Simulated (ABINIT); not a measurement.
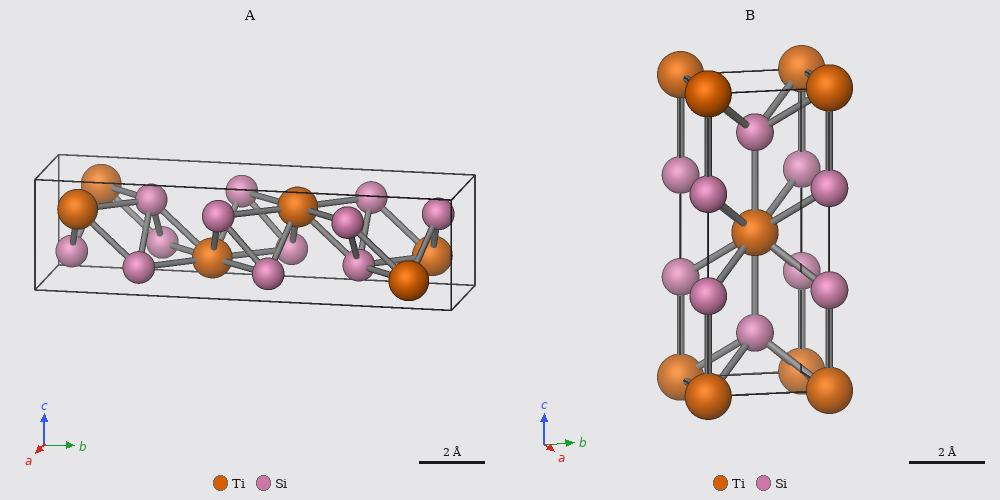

Two structures of TiSi₂, each relaxed (cell and atoms) at zero pressure; conventional cells in solid outline, small ones repeated, each panel with its own scale. Alike in all runs: ABINIT 10.8.3 (patched build); functional LDA; potentials JTH PAW LDA v2.0; cutoff 408 eV; occupations fermi-dirac, width 0.05 eV; no spin polarisation; no spin-orbit coupling.

### Name the structure in each panel.

A: 12 atoms a cell on a base-centred orthorhombic lattice, Cmcm; B: 6 atoms a cell on a body-centred orthorhombic lattice, Immm.

### Rank them by energy, lowest first.

A, then B (+185 meV/atom), static energies at zero smearing.

### Collect the results in a table.

| panel | space group | E − E(lowest) (meV/atom) | volume (Å³/atom) |
| --- | --- | --- | --- |
| A | Cmcm | 0 | 13.6 |
| B | Immm | 185 | 13.5 |

The starts are database entries or structure types tried for this composition, and the most stable form need not be among them.

Of two timed runs behind this (LDA cell relaxation; inputs of 3 to 6 atoms), the shorter took 18 min of wall time and the longer 19 min, on one thread of Arm Neoverse V2. Launch command: `abinit run.abi > log 2>&1`. The hosts were shared, so the times are rough.
